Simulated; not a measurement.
Given this structure:

```yaml
crystal:
  lattice:
    - [3.20750, 0.00000, 0.00000]
    - [-1.60375, 2.77777, 0.00000]
    - [0.00000, 0.00000, 12.25804]
  atoms:
    - { symbol: Sn, position: [0.66667, 0.33333, 0.33333] }
    - { symbol: O, position: [0.33333, 0.66667, 0.41180] }
    - { symbol: O, position: [0.00000, 0.00000, 0.25487] }
    - { symbol: Sn, position: [0.33333, 0.66667, 0.66667] }
    - { symbol: O, position: [0.00000, 0.00000, 0.74513] }
    - { symbol: O, position: [0.66667, 0.33333, 0.58820] }
    - { symbol: Sn, position: [0.00000, 0.00000, 0.00000] }
    - { symbol: O, position: [0.66667, 0.33333, 0.07847] }
    - { symbol: O, position: [0.33333, 0.66667, 0.92153] }
```

Question: What does this file describe?

Answer: The solid is SnO2. The atoms follow space group R-3m (No. 166); the Bravais lattice is rhombohedral (trigonal R). With Z = 3, the cell contains 3 Sn, 6 O. Around each Sn lie six O in a distorted octahedral arrangement at 2.09 Å. The neighbours of O are three Sn in a trigonal pyramidal arrangement at 2.09 Å. The contacts within bonding distance build SnO2 layers parallel to (001).

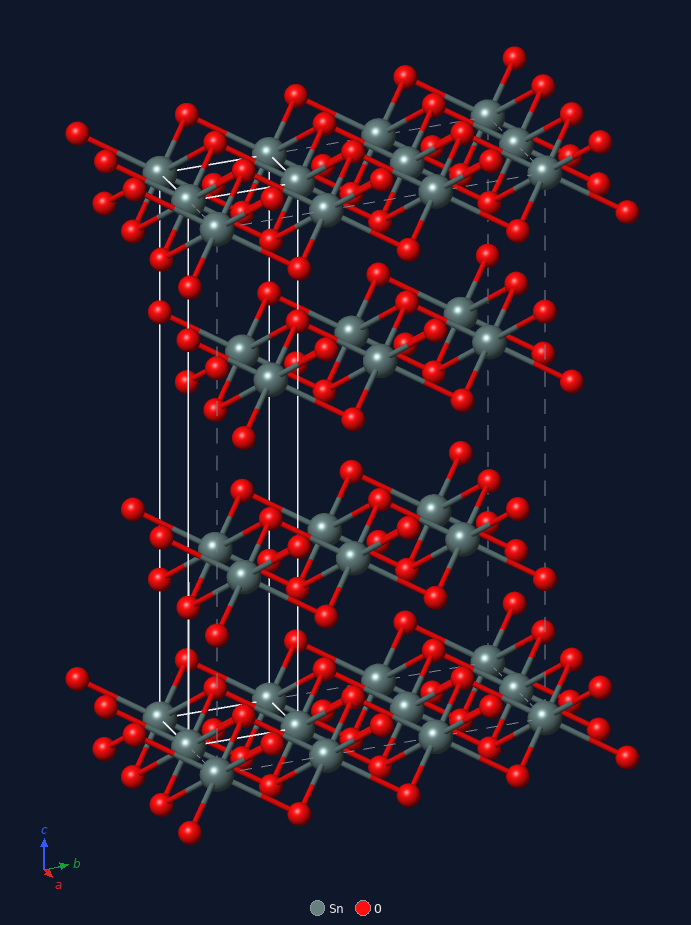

A ball-and-stick rendering, viewed slightly off an axis. One conventional unit cell is drawn solid; the view covers 2×3×1 cells. A few atoms beyond the faces are included.

The structure was taken from a structure listed in the Materials Project. The picture shows the end point of a geometry optimisation with DFT LDA, scalar-relativistic, plane waves, PAW.

Cost: the LDA cell relaxation behind this (6 atoms in its input) took 5.4 min on 2 threads of Intel Xeon 6975P-C (Granite Rapids), with a peak memory of 1.3 GiB. Launch command: `dft run input.yaml --threads 2 --pin off --max-ram 5120MiB --backend cpu --events-out ev --progress --plain --runs-dir out`. The host was shared, and the program was a development build.
